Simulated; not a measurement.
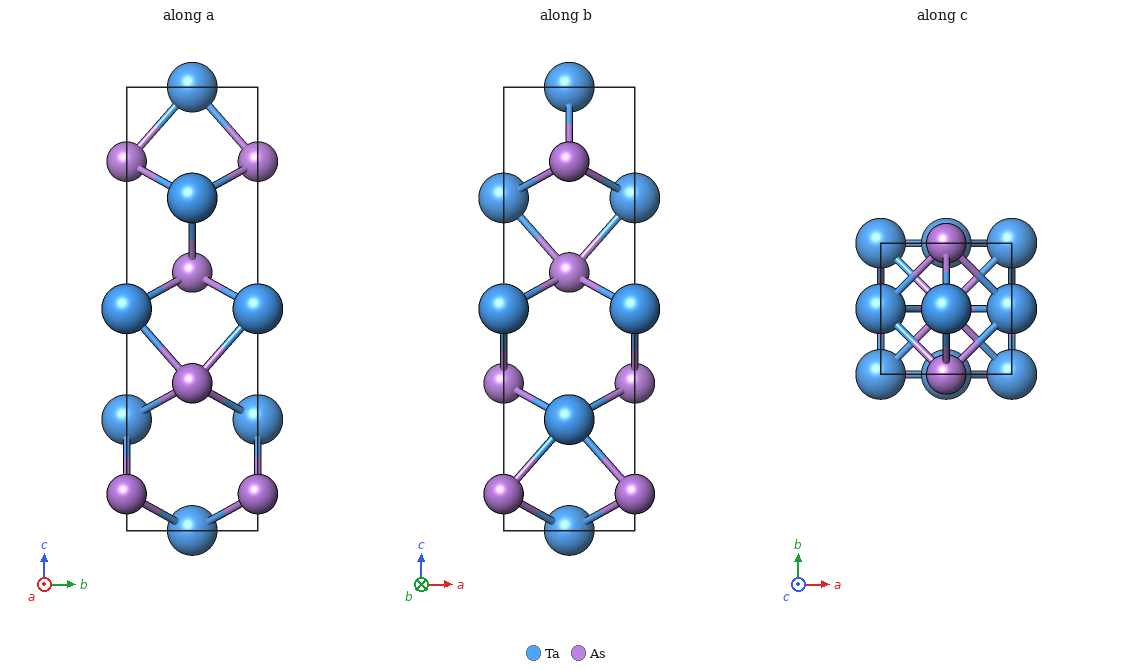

An orthographic ball-and-stick view of the structure, along the a axis, along the b axis and along the c axis. One conventional unit cell is framed, with atoms on its boundary repeated.

The composition is TaAs.

**What is the coordination of As?**

Six Ta in a trigonal prismatic arrangement.

**Describe the bonded network.**

The bonds build a three-dimensional framework.

The model was built from a structure listed in the Materials Project. Earlier steps of the study may have refined or changed the cell and positions. It was set up as input for a calculation with the program.

The PBEsol elastic-constant run behind this was stopped at its time limit after 18 min of wall time on one thread of Intel Xeon Gold 6455B (Sapphire Rapids). Shared host; development build.
